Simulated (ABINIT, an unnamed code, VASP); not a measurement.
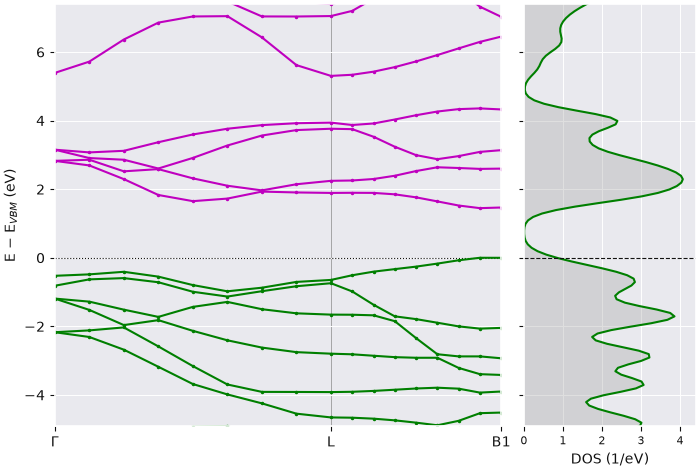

Band structure and density of states. Energies are counted from the top of the valence band. The DOS curve is built from the levels of the k mesh with Gaussians 0.55 eV wide, which also blur the band edges; ripples of that width can come from the mesh.

Q: Which system does the plot belong to?
A. CdI2-type CaF₂, space group P-3m1 (No. 164), 3 atoms in the cell (a = 3.586 Å, c = 4.306 Å (hexagonal axes)); PBE
B. CdI2-type HfS₂, space group P-3m1 (No. 164), 3 atoms in the cell (a = 3.640 Å, c = 6.056 Å (hexagonal axes)); TB-mBJ
C. MoSe₂, space group R3m (No. 160), 3 atoms in the primitive cell (a = 3.320 Å, c = 20.579 Å (hexagonal axes)); PBE

A: C. The bands leave a gap. The gap along this path is 1.45 eV and direct: both edges lie between L and B1. Points of the k mesh off the path narrow it to 1.18 eV. At B1 the lowest conduction band lies only 0.02 eV higher. The top valence band spans 1.0 eV and the lowest conduction band 1.4 eV. The direct gaps are 3.35 eV at Γ, 1.47 eV at B1 and 2.54 eV at L.

unnamed code; PBE, all-electron LAPW, no spin polarisation, no spin-orbit coupling, 9×9×9 k mesh, Fermi-Dirac smearing of 0.05 eV.

Spin-orbit coupling is left out, which matters for Mo and Se. LDA, GGA and most meta-GGA functionals understate gaps. In reduced coordinates of the cell that was run, L is (0.5, 0, 0) and B1 is (0.5, 0.18, −0.18).

Run time:

- unnamed code: 42 s of wall time on 2 threads of an Intel Xeon 6975P-C (Granite Rapids), started by `dft run input.yaml --threads 2 --pin off --max-ram 6144MiB --backend cpu --events-out ev --progress --plain --runs-dir out`.

The time is that of one run on a shared host, so it is rough. A run may also have computed things that aren't shown. The unnamed code was a development build.
